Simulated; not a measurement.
Start from this file.

Space group I4/mmm (No. 139). a = 2.907 Å, b = 2.907 Å, c = 3.916 Å, α = 90.00°, β = 90.00°, γ = 90.00°
```
atom  site  symmetry       x       y       z
  Pt    2a     4/mmm  0.0000  0.0000  0.0000
```

Q: What would you see if this were drawn?

A: The element is platinum. Space group I4/mmm (No. 139), lattice body-centred tetragonal. The cell holds two atoms. Pt is linked to twelve Pt in a cuboctahedral arrangement at 2.84 to 2.91 Å. The bonds build a three-dimensional framework.

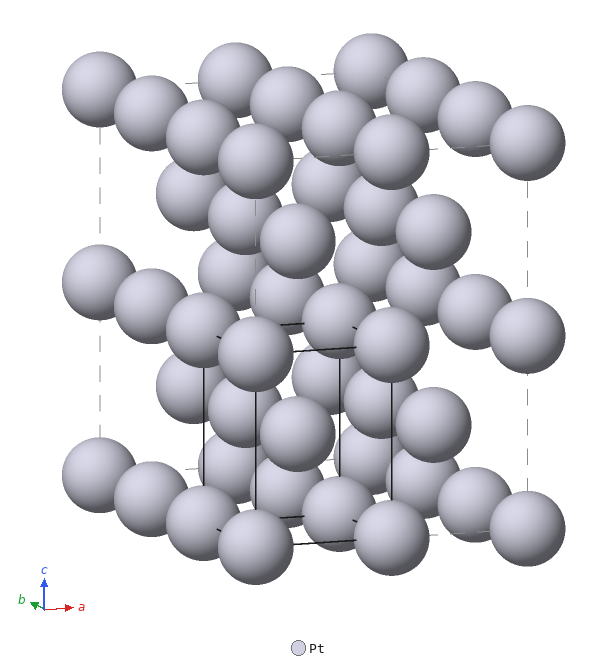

An orthographic spheres-only view of the structure, slightly off an axis. The structure is repeated 2×3×2 times; solid lines mark one conventional unit cell.

The cell started as a measured structure from the Crystallography Open Database. The cell was then strained or its atoms displaced on purpose. A calculation with the program used it as input.

At this level of theory the cell isn't at rest (stretched, at -12 GPa), so its distances can differ from those at equilibrium, the more so the softer the solid.

Cost: the PBE single point behind this took 8.2 s on one thread (processor not recorded). Command: `dft run input.yaml --threads 1 --pin off --max-ram 1228MiB --backend cpu --events-out ev --progress --plain --runs-dir out`. The program was a development build.
